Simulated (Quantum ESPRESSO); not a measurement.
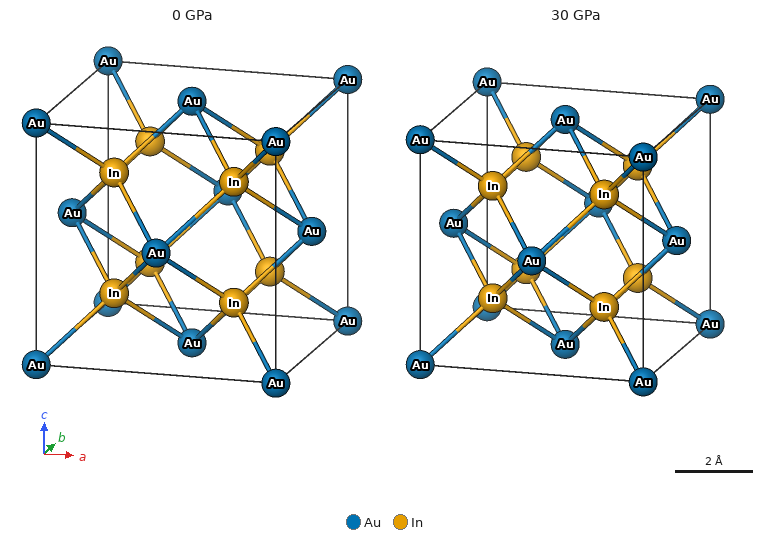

Solid In₂Au (set up in Fm-3m), relaxed (cell and atoms) at several target pressures. The picture shows the first and the last member. Style: ball-and-stick. Shown: the conventional cell (4 times the calculation's cell), slightly off an axis. Lengths and directions refer to the drawn axes.

Computed with Quantum ESPRESSO 7.5: PBEsol, GBRV 1.5 PBEsol. Settings: plane-wave cutoff 870.8 eV; k-point mesh 7 × 7 × 7; occupations fermi-dirac; smearing width 0.05 eV; no spin polarisation.

```json
{"pressure (GPa)": "0", "volume (Å³/atom)": "22.983", "a (Å)": "6.509"}
{"pressure (GPa)": "2", "volume (Å³/atom)": "22.339", "a (Å)": "6.448"}
{"pressure (GPa)": "5", "volume (Å³/atom)": "21.604", "a (Å)": "6.376"}
{"pressure (GPa)": "10", "volume (Å³/atom)": "20.682", "a (Å)": "6.284"}
{"pressure (GPa)": "20", "volume (Å³/atom)": "?", "a (Å)": "?"}
{"pressure (GPa)": "30", "volume (Å³/atom)": "18.525", "a (Å)": "6.058"}
```

### One row is withheld. What does the calculation give there?

Murnaghan's form V = V₀(1 + B′P/B₀)^(−1/B′), with V₀ = 22.983 Å³ from the row at zero pressure, fits the other rows with B₀ = 66.6 GPa and B′ = 6.17 (largest miss 0.019 Å³). At 20 GPa it gives 22.983 × (1 + 6.17 × 20/66.6)^(−1/6.17) = 19.392 Å³ per atom. The calculation gives 19.430 Å³/atom (a = 6.155 Å). The estimate is 0.038 Å³/atom too low. From the first member to the last: Au–In 2.819 → 2.623 Å.

The whole series:

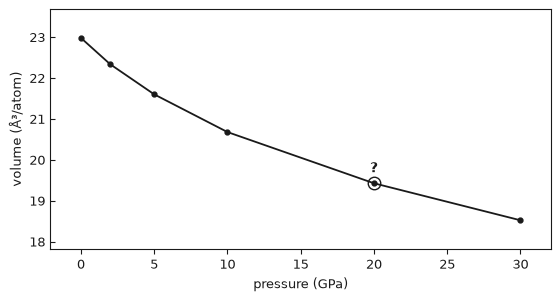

Cost: 6 timed runs behind this (PBEsol cell relaxation; inputs of 3 atoms) needed 2.2 to 3.4 min of wall time each (median 2.9 min), on 2 MPI ranks of Arm Neoverse V2. Launch command: `OMP_NUM_THREADS=1 mpirun -n 2 pw.x -nk 2 -in pw.in > pw.out`. The hosts were shared with other jobs, which can slow a run.
